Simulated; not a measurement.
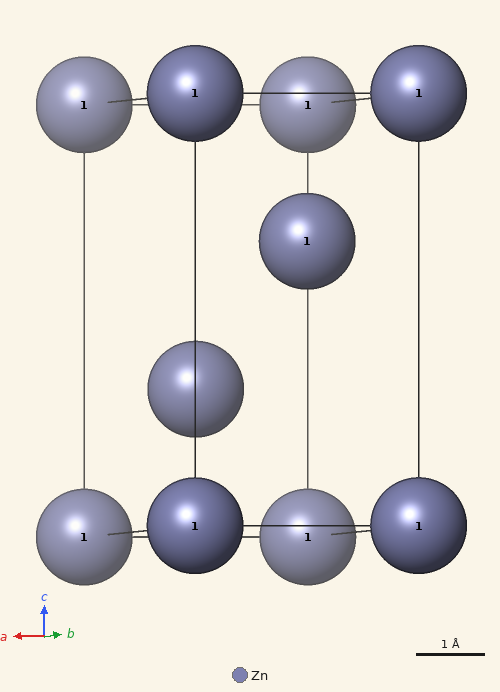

Reference structure: a symmetric starting cell of Zn (made from another compound by putting Zn in place of Hg). The picture is a spheres-only view of the conventional cell (3 times the calculation's cell), seen from a free direction. Lengths and directions refer to the drawn axes.

Theory: DFT PBE, scalar-relativistic, plane waves, PAW. (plane-wave cutoff 420 eV; k-point mesh 15 × 15 × 15; occupations gaussian; smearing width 0.1 eV; no spin polarisation)

Now this is done to it. All lengths are scaled by +2.6 % (volume +8.0 %), the atoms keeping their fractional coordinates. No relaxation follows. The starting cell wasn't computed here and needn't be at equilibrium, so pressure and forces aren't due to the change alone.

What is the effect?

Answer. Near-neighbour distances before and after: Zn–Zn 2.861 → 2.935 Å. The space group stays R-3m (No. 166). The pressure is −8.3 GPa (not all of it need come from the change, since the unchanged cell can be under pressure at this level too). The principal stresses (compression positive) are −8.7 GPa along c and −8.1 GPa across it. All forces vanish by symmetry.

Drawn alike, the variant:

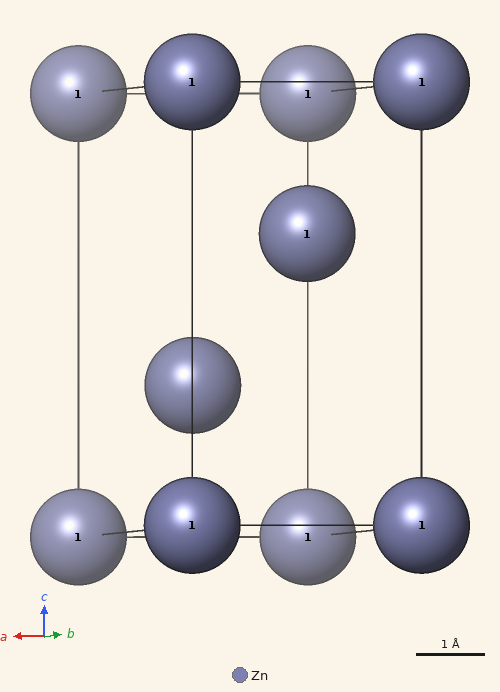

Time and hardware: the PBE single point behind this needed 9.1 s (wall time) on one thread (processor not recorded). The command was `dft run input.yaml --threads 1 --pin off --max-ram 1331MiB --backend cpu --events-out ev --progress --plain --runs-dir out`. The program was a development build.
